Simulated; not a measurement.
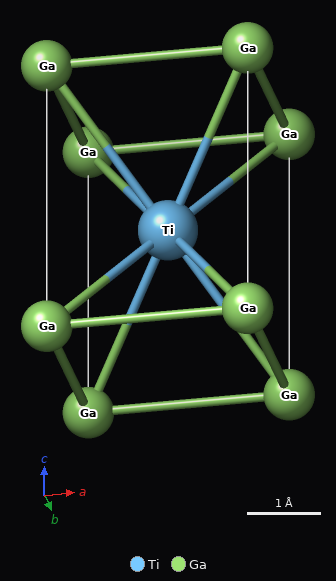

Phonons of a crystal of TiGa, space group P4/mmm (No. 123), at the zone centre. Style: ball-and-stick. Shown: the cell of the calculation, from a free direction.

These are results of DFT PBE, scalar-relativistic, plane waves, PAW, not measurements. (plane-wave cutoff 420 eV; k-point mesh 20 × 20 × 14; occupations fermi dirac; smearing width 0.15 eV; no spin polarisation)

The frequencies depend somewhat on the k-mesh and the smearing.

List the optical modes.

The calculation's cell holds 2 atoms, so there are 3 optical modes, in 2 levels. The optical modes span E_u + A₂u. No level is unstable.

```tsv
level	symmetry	frequency (cm⁻¹)	activity
1	E_u	188	infrared-active
2	A₂u	258	infrared-active
```

The crystal is a metal, so free carriers screen the infrared response.

The displacement patterns (one member of each degenerate set):

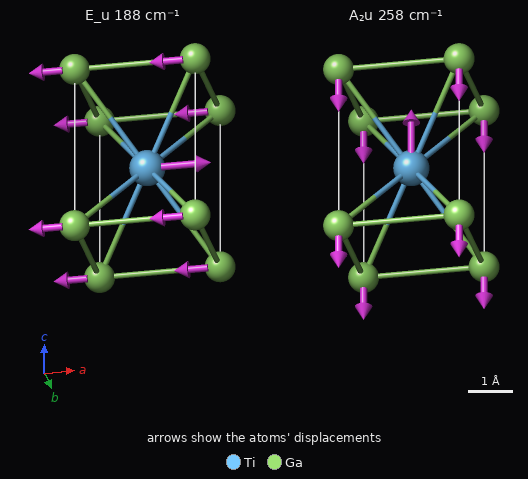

The PBE phonon run behind this took 5.5 min on one thread of AMD EPYC (Zen 3), with a peak memory of 1.8 GiB. The command was `dft run input.yaml --threads 1 --pin off --max-ram 2560MiB --backend cpu --events-out ev --progress --plain --runs-dir out`. The host was shared, so the time is rough. The program was a development build.
